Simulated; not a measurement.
A periodic structure is given below.

```xyz
2
Lattice="3.3543 0.0000 0.0000 0.0000 3.3543 0.0000 0.0000 0.0000 3.1147" Properties=species:S:1:pos:R:3 pbc="T T T"
W     0.0000    0.0000    0.0000
W     1.6772    1.6772    1.5574
```

Work out the structure from the coordinates.

Answer. The element is tungsten. The atoms follow space group I4/mmm (No. 139); the Bravais lattice is body-centred tetragonal. The cell holds two atoms. Each W atom is coordinated by ten W at 2.84 to 3.11 Å. Not all metal-metal contacts are counted. The bonds build a three-dimensional framework.

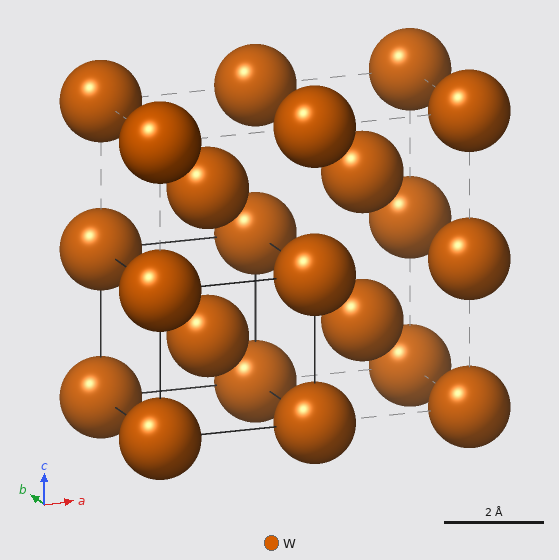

Crystal structure, spheres-only style, seen slightly off an axis. The structure is repeated 2×1×2 times; solid lines mark one conventional unit cell.

The structure was taken from a measured structure from the Crystallography Open Database. The cell was then strained or its atoms displaced on purpose. The program was used for an electronic-structure calculation on it.

At this level of theory the cell isn't at rest (stretched, at -18 GPa), so its distances can differ from those at equilibrium, the more so the softer the solid.

The PBE single point behind this took 6 s of wall time on one thread of AMD EPYC 7R43 (Zen 3), with a peak memory of 0.46 GiB. Command: `dft run input.yaml --threads 1 --pin off --max-ram 2560MiB --backend cpu --events-out ev --progress --plain --runs-dir out`. The host was shared with other jobs. The program was a development build.
